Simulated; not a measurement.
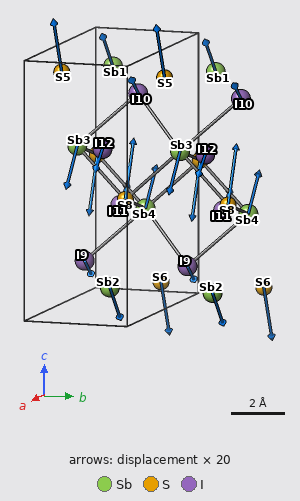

A relaxation of crystalline SbSI (set up in Pnma) (coarse preliminary run). The starting structure is drawn; blue arrows show the displacements (the part carried along by the change of the cell is left out), magnified 20 times.

Style: ball-and-stick. Shown: the cell of the calculation, repeated 1 × 2 × 1 with one cell outlined, slightly off an axis.

All numbers below come from DFT PBE+D3(BJ), scalar-relativistic, plane waves, PAW. (plane-wave cutoff 420 eV; k-point mesh 4 × 6 × 2; occupations gaussian; smearing width 0.1 eV; no spin polarisation; cell and atoms relaxed; force threshold 0.05 eV/Å; at most 70 steps)

> What happened in the run?

After 4 accepted moves (5 points after the start) the energy has fallen by 41.3 meV per atom. The largest force component goes from 0.88 to 0.042 eV/Å. The pressure goes from −2.02 to −0.07 GPa. At 1 point the geometry stayed and the basis and grid were re-selected for the new cell (energy shift of 0.1 meV per atom at most each time). The largest moves relative to the cell, 0.12 Å, are those of S atoms. Largest moves by element: S 0.12 Å, Sb 0.10 Å, I 0.06 Å. Cell: a 8.490 → 8.411 Å (−0.9 %), b 4.160 → 4.056 Å (−2.5 %), c 10.100 → 10.146 Å (+0.5 %). Volume −3.0 %. Some distances before and after: S–Sb 2.858 → 2.686 Å, I–Sb 3.079 → 3.130 Å, S–Sb 2.505 → 2.511 Å. Bond angles that change, for instance: Sb–S–Sb 93.4° → 98.1°, S–Sb–S 93.4° → 98.1°, I–Sb–I 85.0° → 80.8°. The space group stays Pnma (No. 62). The run took 3 min on 2 threads of Arm Neoverse V1, on a shared host, peak memory 1.1 GiB.
